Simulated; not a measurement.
**CoO: density, localisation and related maps**

Input file:

```
crystal:
  lattice:
    - [-1.5080001529, 1.5080001529, 2.1072499549]
    - [1.5080001529, -1.5080001529, 2.1072499549]
    - [1.5080001529, 1.5080001529, -2.1072499549]
  atoms:
    - { symbol: Co, position: [0.0, 0.0, 0.0], spin: 2.7 }
    - { symbol: O, position: [0.5, 0.5, 0.0], spin: 0.34 }
basis:
  ecutwfc: 420
kpoints:
  mp_grid: { grid: [20, 20, 20] }
hamiltonian:
  xc: pbe
scf:
  occupations: { method: gaussian, width: 0.1 }
output:
  forces: true
  stress: true
  eigenvalues: true
  populations: true
  write_density: true
  write_potential: true
  elf: true
  volumetric_format: npy
magnetization:
  spin_polarized: true
relax:
  adjacent_minimum: "off"
  f_tol: 0.005
  max_steps: 80
  cell: { stress_tol: 0.05 }
```

Run with:

```sh
dft run input.yaml --threads 2 --pin off --max-ram 5120MiB --backend cpu --events-out ev --progress --plain --runs-dir out
```

Below, planes, directions and counts refer to the conventional cell (a = 3.02 Å, b = 3.02 Å, c = 4.21 Å, α = 90.00°, β = 90.00°, γ = 90.00°).

The fields are those of the run's last geometry, not of the input's.

Space group I4/mmm; spin-polarised.

The calculation used DFT PBE, scalar-relativistic, plane waves, PAW.

The density is the valence pseudo-density of a PAW calculation; it isn't the true density close to the nuclei.

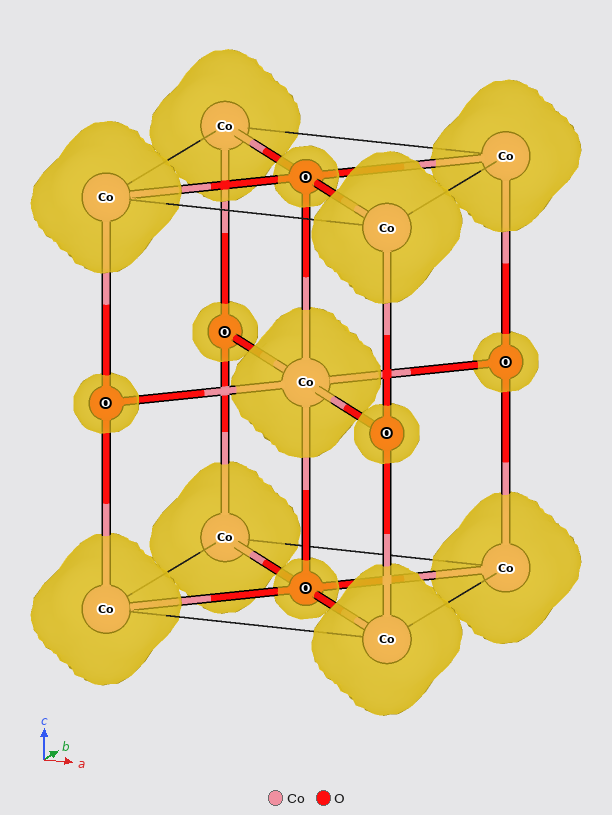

Figure 1. Isosurfaces of the spin density (up minus down) at +0.4 (yellow) and −0.4 e/Å³ (cyan), seen slightly off an axis. Sticks mark near contacts.

### Where is the spin, and how is it ordered?

The largest spin moments sit on Co: +2.5 μB (×2) in one cell of 4 atoms, with smaller moments on O (up to +0.32 μB): parallel main moments, as the calculation's own cell holds one site of this kind. The cell of the calculation (2 atoms) carries 2.9 μB of net spin moment. Only one sign reaches the isovalue.

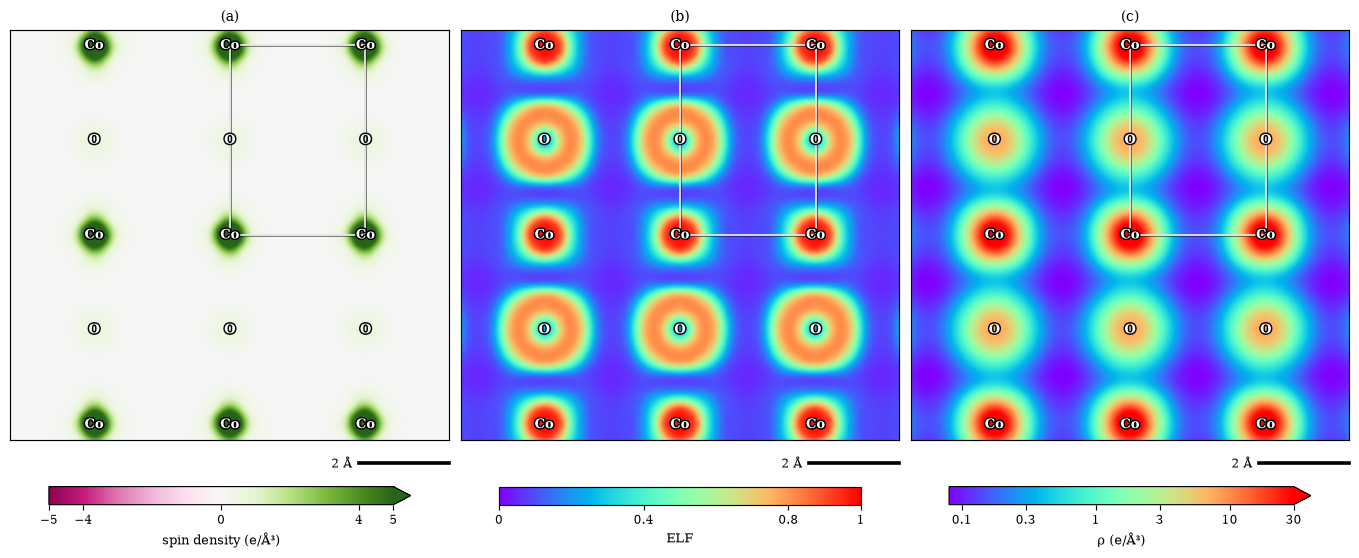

Figure 2. (a) spin density (up minus down); (b) electron localisation function; (c) valence charge density (pseudo) on the (100) plane of the conventional cell.

### Describe what can be read from this map.

- The plane passes through Co and O nuclei.
- Co–O (2.11 Å): ρ at the midpoint is about 0.44 e/Å³; the ELF peaks at about 0.80 in the valence shell of O, 0.6 Å from its nucleus, and is about 0.15 at the midpoint; no shared electron pair shows on this line.
- Between the atoms the lowest density in this plane is 0.08 e/Å³.
- The features right at Co lie inside the PAW spheres, where the map follows smoothed inner orbitals and isn't to be read closely.

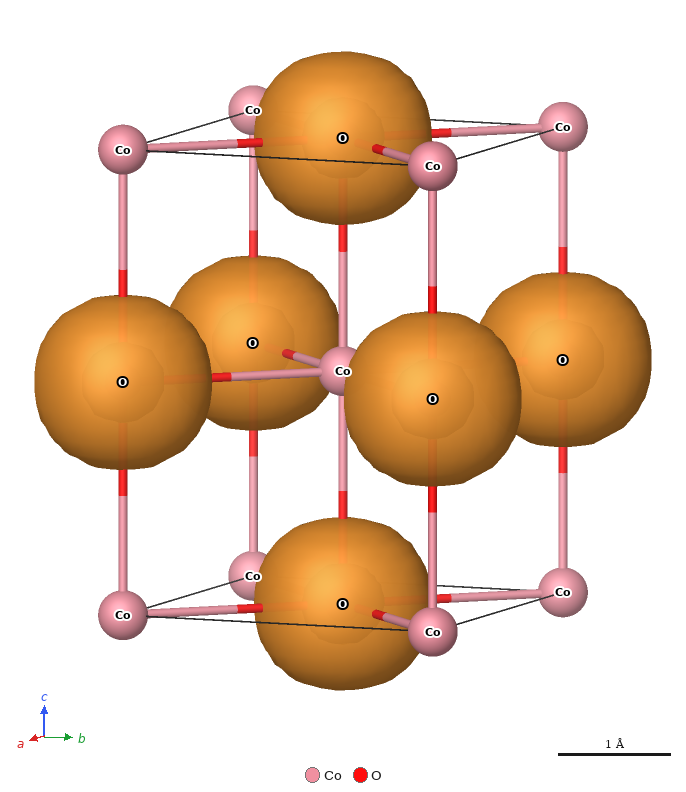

Figure 3. Isosurface of the electron localisation function at 0.7 (orange), seen slightly off an axis. Core shells and regions of very low density are left out. Sticks mark near contacts.

### Where are the electrons localised?

The ELF exceeds this value in two regions wrapped around O (the valence shell of each), counted in one cell of 4 atoms. Any copies at cell faces, edges or corners count once.

### Does the calculation make it a metal, or give it a gap?

It has no gap at the Fermi level in this calculation; for some compounds with open d or f shells that is a failure of the functional, or of the magnetic order tried, and not a property.
